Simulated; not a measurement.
# C49H4O: geometry relaxation (part 4 of 4)

Continued. System: C49H4O (slab, 54 atoms in the cell). Method: DFT PBE+D3(BJ), scalar-relativistic, plane waves, PAW, no spin polarisation; cutoff 420 eV, 3×2×1 k-mesh, Gaussian smearing of 0.05 eV. The structure derives from an entry of the Crystallography Open Database. The input holds or restrains some coordinates. It belongs to a series of runs on one base structure; here: 1 MeOH a cell, donor, over a hollow C-C-C site.

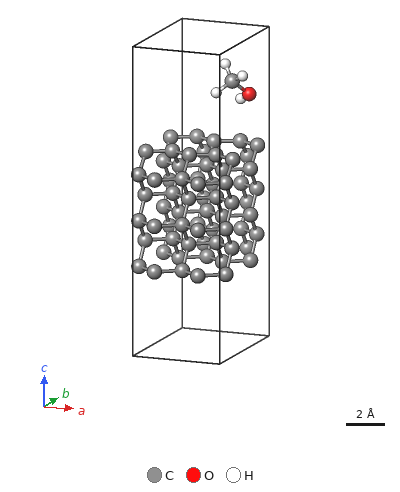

*The geometry at step 16 of the log (ball-and-stick view of the cell of the calculation, with the vacuum cut short, seen slightly off an axis).*

## Trajectory as extended XYZ (Å, eV, eV/Å), 4 of the 24 frames kept, from step=1 to step=24
```
54
Lattice="5.0302 0.0000 0.0000 0.0000 7.1138 0.0000 0.0000 0.0000 26.2590" Properties=species:S:1:pos:R:3:forces:R:3 step=1 energy=-12901.14551
C     1.2575    3.5569    8.0000   -0.0078   4.5760   0.9868
C     1.2575    0.0000    8.0000    0.0049   4.5977   1.0370
C     3.7727    3.5569    8.0000   -0.0073   4.5846   1.0786
C     3.7727    0.0000    8.0000    0.0058   4.5824   1.0016
C     2.5151    4.4461    8.0000    0.0049  -4.5689   1.0106
C     2.5151    0.8892    8.0000   -0.0145  -4.5990   1.0272
C     0.0000    4.4461    8.0000    0.0196  -4.5743   1.0270
C     0.0000    0.8892    8.0000   -0.0056  -4.5945   1.0064
C     2.5151    5.3353    9.2576    0.0316   1.0243  -1.1225
C     2.5151    1.7784    9.2576   -0.0322   1.0096  -1.1335
C     0.0000    5.3353    9.2576   -0.0286   1.0110  -1.1406
C     0.0000    1.7784    9.2576    0.0246   1.0181  -1.1084
C     3.7727    6.2246    9.2576   -0.0079  -1.0149  -1.0969
C     3.7727    2.6677    9.2576    0.0114  -1.0079  -1.1714
C     1.2575    6.2246    9.2576    0.0097  -0.9910  -1.1330
C     1.2575    2.6677    9.2576   -0.0086  -1.0462  -1.0684
C     3.7727    0.0000   10.5151   -0.0001   0.4903   0.1378
C     3.7727    3.5569   10.5151    0.0014   0.4851   0.1318
C     1.2575    0.0000   10.5151    0.0027   0.4696   0.0772
C     1.2575    3.5569   10.5151   -0.0022   0.4760   0.0524
C     0.0000    0.8892   10.5151    0.0040  -0.4773   0.0867
C     0.0000    4.4461   10.5151   -0.0025  -0.4703   0.0990
C     2.5151    0.8892   10.5151   -0.0052  -0.4773   0.0910
C     2.5151    4.4461   10.5151    0.0023  -0.4767   0.1017
C     0.0000    1.7824   11.7661   -0.0041  -0.0075   0.0046
C     0.0000    5.3393   11.7661    0.0014  -0.0279  -0.0214
C     2.5151    1.7824   11.7661    0.0057  -0.0233   0.0048
C     2.5151    5.3393   11.7661   -0.0021  -0.0008  -0.0365
C     1.2575    2.6637   11.7661    0.0013   0.0045   0.0510
C     1.2575    6.2206   11.7661    0.0014   0.0261   0.0500
C     3.7727    2.6637   11.7661   -0.0025   0.0029  -0.0156
C     3.7727    6.2206   11.7661   -0.0007  -0.0712  -0.0477
C     1.2575    3.5897   13.0628   -0.0257   0.0658   0.0171
C     1.2575    0.0329   13.0628    0.0265   0.0354  -0.1448
C     3.7727    3.5897   13.0628    0.0283  -0.0427  -0.0327
C     3.7727    0.0329   13.0628   -0.0130  -0.0201   0.1166
C     2.5151    4.4133   13.0628    0.1114   0.0719  -0.0207
C     2.5151    0.8564   13.0628   -0.0341   0.0278  -0.1021
C     0.0000    4.4133   13.0628   -0.1248   0.0648  -0.0675
C     0.0000    0.8564   13.0628    0.0335  -0.0072   0.0034
C     2.5151    5.4397   14.1279   -0.2066  -0.1672  -0.2671
C     2.5151    1.8828   14.1279   -0.0169  -0.0879   0.1912
C     0.0000    5.4397   14.1279    0.0624  -0.0917   0.0399
C     0.0000    1.8828   14.1279    0.0223  -0.0119   0.0415
C     3.7727    6.1202   14.1279    0.1926  -0.1471  -0.7066
C     3.7727    2.5633   14.1279    0.0143   0.0791  -0.0261
C     1.2575    6.1202   14.1279    0.0081   0.0147   0.2874
C     1.2575    2.5633   14.1279   -0.0232   0.0058   0.0083
C     3.5104    6.4401   17.8466    0.1466   0.0968   0.9986
O     3.3426    6.5478   16.4624   -0.9231   0.6894  -0.2458
H     3.6213    7.4494   18.2992    0.0168  -0.3094   0.1707
H     4.4270    5.8516   18.0573   -0.2984   0.1774  -0.1544
H     2.6389    5.9191   18.2992    0.2759   0.1066   0.1188
H     2.5151    7.0790   16.3279    0.7260  -0.4806  -0.1940
54
Lattice="5.0302 0.0000 0.0000 0.0000 7.1138 0.0000 0.0000 0.0000 26.2590" Properties=species:S:1:pos:R:3:forces:R:3 step=9 energy=-12901.46738
C     1.2575    3.5569    8.0000   -0.0044   4.5709   1.0055
C     1.2575    0.0000    8.0000    0.0076   4.5825   1.0264
C     3.7727    3.5569    8.0000   -0.0090   4.5793   1.0475
C     3.7727    0.0000    8.0000    0.0022   4.5789   1.0168
C     2.5151    4.4461    8.0000    0.0044  -4.5671   1.0023
C     2.5151    0.8892    8.0000   -0.0085  -4.5858   1.0205
C     0.0000    4.4461    8.0000    0.0116  -4.5776   1.0359
C     0.0000    0.8892    8.0000   -0.0040  -4.5841   1.0139
C     2.5151    5.3353    9.2576    0.0138   1.0266  -1.1075
C     2.5151    1.7784    9.2576   -0.0137   1.0149  -1.1143
C     0.0000    5.3353    9.2576   -0.0115   1.0115  -1.1524
C     0.0000    1.7784    9.2576    0.0104   1.0236  -1.1223
C     3.7727    6.2246    9.2576   -0.0100  -1.0162  -1.1170
C     3.7727    2.6677    9.2576    0.0104  -1.0103  -1.1459
C     1.2575    6.2246    9.2576    0.0106  -1.0093  -1.1109
C     1.2575    2.6677    9.2576   -0.0114  -1.0311  -1.0896
C     3.7727    0.0000   10.5151   -0.0078   0.4830   0.1271
C     3.7727    3.5569   10.5151   -0.0067   0.4672   0.1184
C     1.2575    0.0000   10.5151    0.0052   0.4674   0.1132
C     1.2575    3.5569   10.5151    0.0015   0.4597   0.0947
C     0.0000    0.8892   10.5151    0.0055  -0.4922   0.1223
C     0.0000    4.4461   10.5151    0.0061  -0.4809   0.1187
C     2.5151    0.8892   10.5151   -0.0088  -0.4770   0.1110
C     2.5151    4.4461   10.5151   -0.0077  -0.4742   0.0948
C    -0.0001    1.7819   11.7661   -0.0004   0.0050  -0.0015
C    -0.0002    5.3392   11.7660    0.0009   0.0010  -0.0007
C     2.5149    1.7810   11.7690    0.0006   0.0013   0.0016
C     2.5148    5.3387   11.7668    0.0001   0.0018   0.0010
C     1.2573    2.6632   11.7675    0.0010  -0.0049   0.0011
C     1.2575    6.2209   11.7683    0.0013  -0.0013   0.0013
C     3.7725    2.6628   11.7658   -0.0006  -0.0047   0.0029
C     3.7723    6.2196   11.7653   -0.0006  -0.0019   0.0007
C     1.2565    3.5901   13.0630   -0.0019  -0.0017  -0.0020
C     1.2579    0.0314   13.0655   -0.0031   0.0027   0.0077
C     3.7727    3.5886   13.0615    0.0001   0.0013  -0.0028
C     3.7719    0.0326   13.0660    0.0009   0.0059   0.0015
C     2.5153    4.4128   13.0626   -0.0045  -0.0069   0.0022
C     2.5145    0.8573   13.0650   -0.0022   0.0021  -0.0160
C    -0.0010    4.4140   13.0617    0.0029   0.0006   0.0036
C     0.0001    0.8549   13.0663   -0.0005  -0.0016  -0.0016
C     2.5136    5.4349   14.1340    0.0100   0.0041   0.0089
C     2.5139    1.8794   14.1441    0.0032   0.0002   0.0122
C     0.0009    5.4357   14.1330    0.0030  -0.0034  -0.0037
C    -0.0003    1.8851   14.1250    0.0026   0.0015  -0.0102
C     3.7721    6.1145   14.1194   -0.0083   0.0102   0.0110
C     3.7710    2.5639   14.1263   -0.0053   0.0070  -0.0073
C     1.2577    6.1187   14.1360   -0.0039   0.0005  -0.0140
C     1.2570    2.5634   14.1287    0.0020   0.0050  -0.0074
C     3.4352    6.8976   17.9963   -0.0719   0.0347  -0.0817
O     3.7205    7.6175   16.7924   -0.0761  -0.0463   0.1422
H     3.1791    7.5758   18.8339    0.0016  -0.0681  -0.1319
H     4.3539    6.3572   18.2622   -0.0551   0.0026  -0.0264
H     2.6171    6.1607   17.8690    0.1420   0.1232  -0.0324
H     2.8977    8.0200   16.4586    0.0761  -0.0296   0.0327
54
Lattice="5.0302 0.0000 0.0000 0.0000 7.1138 0.0000 0.0000 0.0000 26.2590" Properties=species:S:1:pos:R:3:forces:R:3 step=16 energy=-12901.56567
C     1.2575    3.5569    8.0000   -0.0244   4.5653   1.0017
C     1.2575    0.0000    8.0000    0.0351   4.5992   1.0347
C     3.7727    3.5569    8.0000   -0.0303   4.5713   1.0805
C     3.7727    0.0000    8.0000    0.0246   4.5835   1.0003
C     2.5151    4.4461    8.0000    0.0114  -4.5517   0.9946
C     2.5151    0.8892    8.0000   -0.0234  -4.6003   1.0081
C     0.0000    4.4461    8.0000    0.0241  -4.5707   1.0380
C     0.0000    0.8892    8.0000   -0.0177  -4.6014   1.0124
C     2.5151    5.3353    9.2576    0.0267   1.0309  -1.1112
C     2.5151    1.7784    9.2576   -0.0227   1.0019  -1.1003
C     0.0000    5.3353    9.2576   -0.0263   1.0134  -1.1746
C     0.0000    1.7784    9.2576    0.0235   1.0176  -1.1345
C     3.7727    6.2246    9.2576   -0.0060  -0.9971  -1.0956
C     3.7727    2.6677    9.2576    0.0053  -1.0053  -1.1672
C     1.2575    6.2246    9.2576    0.0197  -0.9914  -1.1101
C     1.2575    2.6677    9.2576   -0.0183  -1.0493  -1.0706
C     3.7727    0.0000   10.5151   -0.0120   0.4939   0.1139
C     3.7727    3.5569   10.5151   -0.0096   0.4790   0.1056
C     1.2575    0.0000   10.5151    0.0156   0.4768   0.1067
C     1.2575    3.5569   10.5151    0.0061   0.4705   0.0720
C     0.0000    0.8892   10.5151    0.0135  -0.4898   0.1187
C     0.0000    4.4461   10.5151    0.0195  -0.4719   0.1024
C     2.5151    0.8892   10.5151   -0.0111  -0.4618   0.0842
C     2.5151    4.4461   10.5151   -0.0046  -0.4559   0.0826
C     0.0005    1.7831   11.7647   -0.0003   0.0003   0.0142
C     0.0005    5.3404   11.7647    0.0002   0.0050   0.0131
C     2.5151    1.7811   11.7700   -0.0002   0.0044   0.0099
C     2.5153    5.3395   11.7665   -0.0002   0.0017   0.0086
C     1.2580    2.6638   11.7674   -0.0002   0.0041  -0.0093
C     1.2579    6.2219   11.7687   -0.0006   0.0074  -0.0074
C     3.7729    2.6632   11.7646    0.0002   0.0041  -0.0100
C     3.7726    6.2201   11.7638   -0.0001   0.0059  -0.0107
C     1.2580    3.5930   13.0614    0.0036   0.0107   0.0078
C     1.2582    0.0338   13.0656    0.0012   0.0045  -0.0037
C     3.7740    3.5912   13.0575   -0.0003   0.0087   0.0037
C     3.7716    0.0354   13.0632    0.0005   0.0042  -0.0026
C     2.5178    4.4161   13.0611    0.0049   0.0197  -0.0091
C     2.5144    0.8623   13.0621   -0.0011   0.0106  -0.0099
C     0.0000    4.4178   13.0588   -0.0055   0.0121  -0.0085
C     0.0006    0.8568   13.0661    0.0041   0.0089  -0.0120
C     2.5160    5.4346   14.1407   -0.0093  -0.0450  -0.0135
C     2.5158    1.8787   14.1609   -0.0015  -0.0253   0.0209
C     0.0046    5.4356   14.1355    0.0146  -0.0222  -0.0019
C     0.0013    1.8909   14.1221   -0.0046  -0.0193   0.0266
C     3.7717    6.1193   14.1139   -0.0065  -0.0093   0.0130
C     3.7718    2.5692   14.1205    0.0031  -0.0216  -0.0093
C     1.2575    6.1200   14.1368   -0.0066  -0.0123   0.0117
C     1.2589    2.5660   14.1252   -0.0001  -0.0153  -0.0154
C     3.1628    6.4563   17.2913    0.0276   0.0168  -0.0179
O     3.7595    7.4121   16.4145   -0.0641  -0.0479   0.0524
H     2.5643    6.9465   18.0772    0.0171  -0.0103  -0.0461
H     3.9855    5.9022   17.7612   -0.0333   0.0168  -0.0189
H     2.5222    5.7421   16.7438    0.0319   0.0218   0.0160
H     3.0525    7.9423   15.9860    0.0068   0.0043   0.0160
54
Lattice="5.0302 0.0000 0.0000 0.0000 7.1138 0.0000 0.0000 0.0000 26.2590" Properties=species:S:1:pos:R:3:forces:R:3 step=24 energy=-12901.56984
C     1.2575    3.5569    8.0000   -0.0244   4.5676   1.0016
C     1.2575    0.0000    8.0000    0.0338   4.5990   1.0345
C     3.7727    3.5569    8.0000   -0.0296   4.5732   1.0788
C     3.7727    0.0000    8.0000    0.0235   4.5826   1.0013
C     2.5151    4.4461    8.0000    0.0100  -4.5544   0.9959
C     2.5151    0.8892    8.0000   -0.0211  -4.5996   1.0084
C     0.0000    4.4461    8.0000    0.0224  -4.5726   1.0369
C     0.0000    0.8892    8.0000   -0.0151  -4.6010   1.0124
C     2.5151    5.3353    9.2576    0.0257   1.0291  -1.1128
C     2.5151    1.7784    9.2576   -0.0212   1.0024  -1.1006
C     0.0000    5.3353    9.2576   -0.0265   1.0140  -1.1722
C     0.0000    1.7784    9.2576    0.0235   1.0181  -1.1326
C     3.7727    6.2246    9.2576   -0.0055  -0.9971  -1.0970
C     3.7727    2.6677    9.2576    0.0039  -1.0050  -1.1652
C     1.2575    6.2246    9.2576    0.0190  -0.9925  -1.1111
C     1.2575    2.6677    9.2576   -0.0185  -1.0488  -1.0718
C     3.7727    0.0000   10.5151   -0.0131   0.4865   0.1111
C     3.7727    3.5569   10.5151   -0.0090   0.4712   0.1091
C     1.2575    0.0000   10.5151    0.0127   0.4693   0.1028
C     1.2575    3.5569   10.5151    0.0030   0.4640   0.0744
C     0.0000    0.8892   10.5151    0.0116  -0.4952   0.1206
C     0.0000    4.4461   10.5151    0.0168  -0.4794   0.1072
C     2.5151    0.8892   10.5151   -0.0121  -0.4679   0.0848
C     2.5151    4.4461   10.5151   -0.0053  -0.4641   0.0828
C     0.0002    1.7823   11.7653    0.0000  -0.0006  -0.0012
C     0.0003    5.3399   11.7651    0.0002  -0.0006  -0.0006
C     2.5149    1.7806   11.7701    0.0000  -0.0004  -0.0006
C     2.5152    5.3388   11.7665   -0.0001  -0.0022  -0.0008
C     1.2577    2.6631   11.7673   -0.0001  -0.0001   0.0026
C     1.2577    6.2214   11.7684   -0.0001  -0.0007   0.0014
C     3.7728    2.6625   11.7646    0.0000  -0.0001   0.0020
C     3.7724    6.2197   11.7636    0.0000  -0.0010   0.0007
C     1.2578    3.5915   13.0620    0.0001   0.0012  -0.0019
C     1.2578    0.0322   13.0651   -0.0001   0.0016  -0.0006
C     3.7737    3.5894   13.0584    0.0003   0.0004  -0.0025
C     3.7710    0.0338   13.0630   -0.0003  -0.0001   0.0007
C     2.5177    4.4147   13.0609    0.0021   0.0040  -0.0023
C     2.5140    0.8609   13.0614   -0.0006   0.0015  -0.0010
C    -0.0003    4.4163   13.0594   -0.0025   0.0017  -0.0012
C     0.0002    0.8554   13.0657    0.0008   0.0006  -0.0001
C     2.5157    5.4316   14.1404   -0.0030  -0.0064   0.0019
C     2.5149    1.8750   14.1626    0.0004  -0.0006   0.0050
C     0.0042    5.4343   14.1356    0.0064  -0.0028   0.0029
C     0.0004    1.8872   14.1252    0.0012  -0.0001   0.0033
C     3.7708    6.1178   14.1148   -0.0037   0.0014   0.0004
C     3.7713    2.5655   14.1205   -0.0001   0.0007  -0.0022
C     1.2570    6.1182   14.1365   -0.0027  -0.0016  -0.0005
C     1.2584    2.5627   14.1239   -0.0013  -0.0002  -0.0010
C     3.0667    6.3980   17.2729    0.0080   0.0036   0.0073
O     3.6851    7.3750   16.4400   -0.0078  -0.0004   0.0157
H     2.2950    6.8445   17.9200    0.0156  -0.0071  -0.0206
H     3.8579    5.9667   17.8991   -0.0224   0.0117  -0.0161
H     2.6073    5.5890   16.6767    0.0025   0.0020   0.0091
H     2.9924    7.8997   15.9827    0.0027  -0.0047   0.0010
```

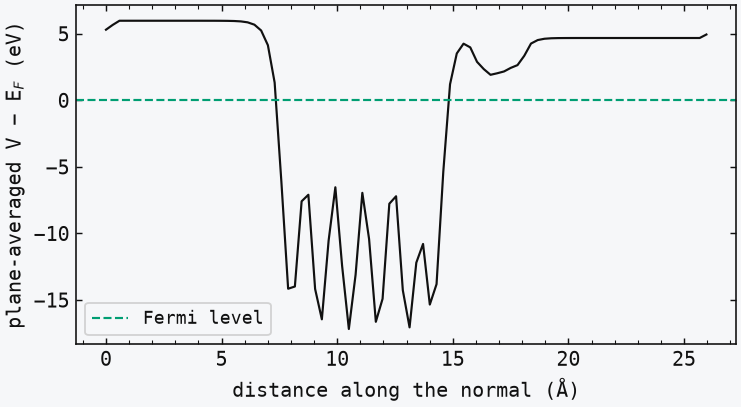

*Plane average of the electrostatic potential energy of an electron across the cell, from the Fermi level.*

The vacuum level lies 4.68 eV above the Fermi level on the upper side and 5.98 eV on the lower.

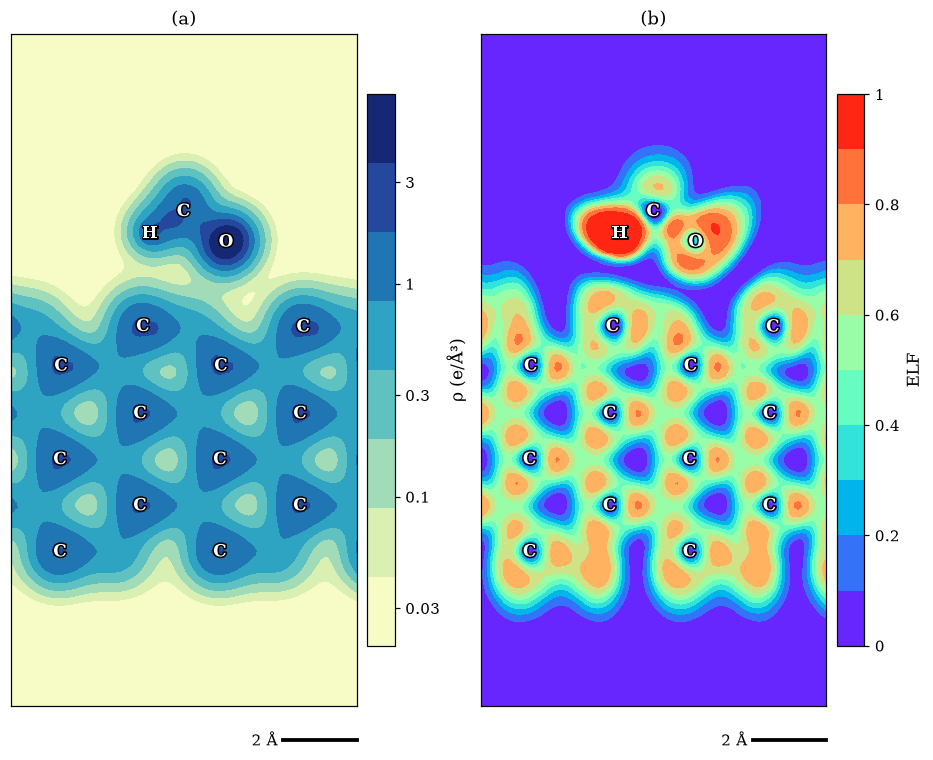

*(a) valence charge density (pseudo); (b) electron localisation function on the (11̄0) plane of the calculation cell, a cut from vacuum to vacuum.*

The density dies away to nearly zero in the vacuum. The fields are those of the smooth PAW valence density.

## Summary

| quantity | value |
| --- | --- |
| outcome | converged under the restraints of the input |
| electrons treated | 206 |
| free energy | −12901.5698 eV |
| work function, top face | 4.68 eV |
| work function, bottom face | 5.98 eV |
| Fermi energy | 0.502 eV |
| gap on the k-point mesh | none (metallic) |
| final volume | 939.65 Å³ |
| work function (upper face) | 4.68 eV |
| largest force (length of the vector) at the end, held atoms and coordinates included | 4.714 eV/Å |
| wall time | 11 min (CPU time 35 min) |
| peak memory | 2.3 GiB |

The program warns: the exchange-correlation potential is rough where the density is thin.

Hardware used: 4 threads of Arm Neoverse V2. The host was shared, and the program was a development build.
